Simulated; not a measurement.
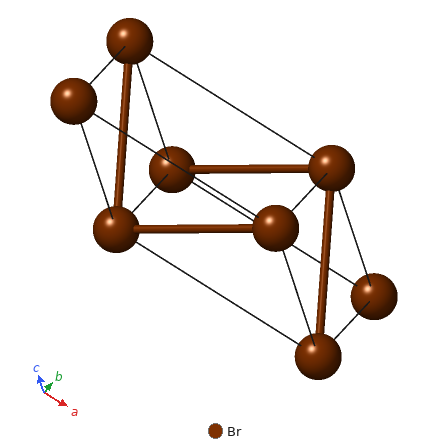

System: Br, space group I4/mmm (No. 139). The picture shows the cell.

The given structure:
```
CELL_PARAMETERS angstrom
-1.42349 1.42349 3.57752
1.42349 -1.42349 3.57752
1.42349 1.42349 -3.57752
ATOMIC_POSITIONS crystal
Br 0.00000 0.00000 0.00000
```

Computed with an electronic-structure code: biaxial strain in the xy plane and strain along z of a crystal, fractional coordinates fixed, by plane-wave density functional theory with PAW datasets, free energies less that of the undisturbed cell, pressure positive in compression. Level: PBEsol, no spin polarisation.

- wave cutoff: 420 eV
- k mesh: 24×24×24
- occupations: Gaussian
- smearing width: 0.15 eV
- k shift: (0, 0, 0) (mesh steps)
- start: as given

What does the calculation give for the map of the energy change and pressure over strain zz and strain xx = yy? The grid: strain zz −0.05, 0, 0.05 ; strain xx = yy −0.05, 0, 0.05.

The energy change is least, −0.03 meV/atom, at strain zz of 0.05 and strain xx = yy of 0, and largest, 94.39 meV/atom, at strain zz of −0.05 and strain xx = yy of 0.05. Near the origin the softest direction lies along strain zz; the curvature across the valley is 25.4 times that along it. The pressure is least, −4.61 GPa, at strain zz of 0 and strain xx = yy of 0.05, and largest, 6.65 GPa, at strain zz of −0.05 and strain xx = yy of −0.05.

Energy change (meV/atom); rows strain xx = yy, columns strain zz:
|  | −0.05 | 0 | 0.05 |
| --- | --- | --- | --- |
| −0.05 | 55.65 | 50.36 | 50.91 |
| 0 | 5.53 | 0.00 | −0.03 |
| 0.05 | 94.39 | 89.57 | 89.51 |

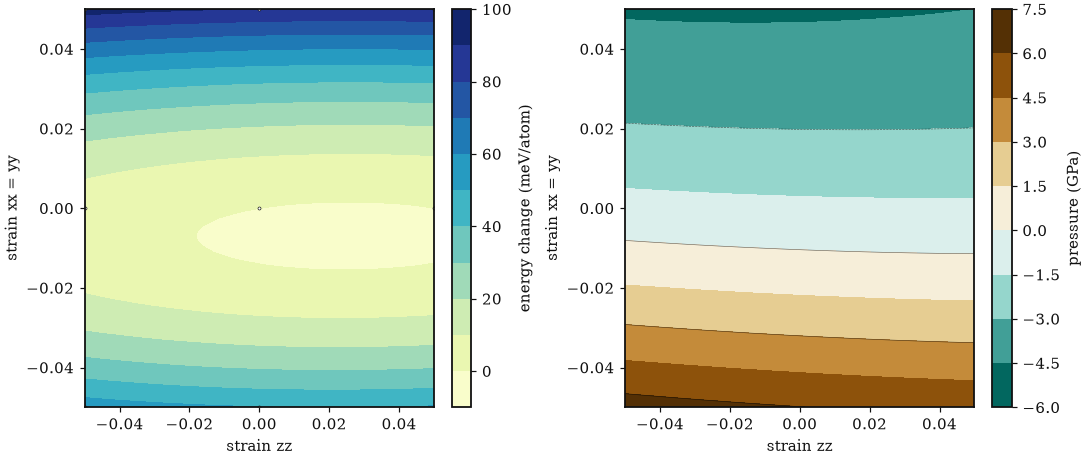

Keep in mind: no spin polarisation, a magnetic state may lie lower; reference crystal is not relaxed.

Cost: 9 of the runs behind this (PBEsol single point) took 16 to 20 s of wall time each (median 18 s), on one thread (processor not recorded). The program was a development build.
